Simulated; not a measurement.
**SiNi₂: density, localisation and related maps**

```
Si Ni
1.0
     5.02129    0.00000    0.00000
     0.00000    3.73067    0.00000
     0.00000    0.00000    7.07589
Si Ni
4 8
Cartesian
  1.4411 0.9327 4.3491
  3.5802 2.7980 2.7268
  3.9517 0.9327 6.2648
  1.0696 2.7980 0.8111
  2.3069 0.9327 2.0953
  2.7144 2.7980 4.9806
  4.8175 0.9327 1.4426
  0.2038 2.7980 5.6333
  1.6602 0.9327 6.6489
  3.3610 2.7980 0.4270
  4.1709 0.9327 3.9650
  0.8504 2.7980 3.1109
```

Space group Pnma; a cell that goes back to a database of computed crystals (as listed there, or changed since), not necessarily the ambient phase; computed without spin polarisation.

Method: DFT PBE, scalar-relativistic, plane waves, PAW.

Core electrons are frozen (PAW), and the valence fields are smoothed inside the atomic spheres.

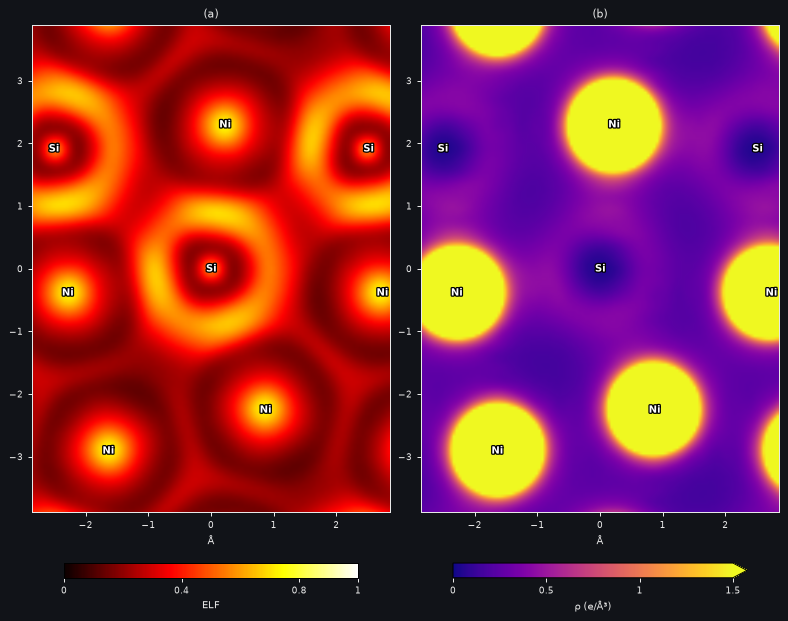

Figure 1. (a) ELF; (b) valence charge density (pseudo) on the (010) plane of the conventional cell.

> What does the map show?

Atoms in the plane: Si and Ni. Si–Ni (2.31 Å): the density is about 0.46 e/Å³ at the midpoint; the ELF peaks at about 0.70 in the valence shell of Si, 0.9 Å from its nucleus, and is about 0.45 at the midpoint. Si–Ni (2.41 Å): the density is about 0.4 e/Å³ at the midpoint; the ELF peaks at about 0.65 in the valence shell of Si, 0.9 Å from its nucleus, and is about 0.45 at the midpoint. Between the atoms the lowest density in this plane is 0.16 e/Å³. The features right at Ni lie inside the PAW spheres, where the map follows smoothed inner orbitals and isn't to be read closely.

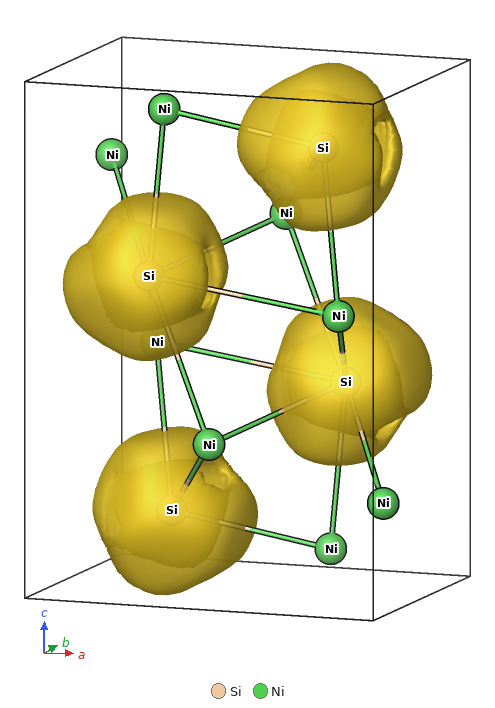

Figure 2. Isosurface of the ELF at 0.55 (yellow), seen slightly off an axis. Core shells and regions of very low density are left out. Sticks mark near contacts.

> Identify the bonds, lone pairs and shells in this picture.

The ELF exceeds this value in four regions wrapped around Si (the valence shell of each), counted in one cell of 12 atoms. Any copies at cell faces, edges or corners count once.

> Metal or insulator at this level of theory?

It is gapless in this calculation (a metal or semimetal).

Timing: a run of the PBE cell relaxation behind this (12 atoms in its input) took 3.3 min on 4 threads of Arm Neoverse V2, with a peak memory of 1.3 GiB. Command: `dft run input.yaml --threads 4 --pin off --max-ram 8192MiB --backend cpu --events-out ev --progress --plain --runs-dir out`. The host was shared, and the program was a development build.
